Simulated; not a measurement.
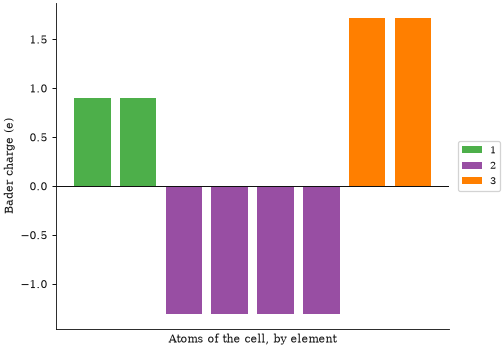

Bader charges of the atoms (positive: electrons lost).

System: LiNbO$_{2}$, space group P6_3/mmc, 8 atoms in the cell.

Method: DFT PBE, scalar-relativistic, plane waves, PAW, no spin polarisation, 12×12×4 k mesh, 420 eV cutoff.

Which number is which element?

Answer. 1 is Li; 2 is O; 3 is Nb. The Bader charges are Nb +1.72 e, Li +0.90 e and O −1.31 e.

Time and hardware: the PBE single point behind this (8 atoms in its input) took 82 s on one thread of Arm Neoverse V2, with a peak memory of 0.54 GiB. The host was shared with other jobs. The program was a development build.
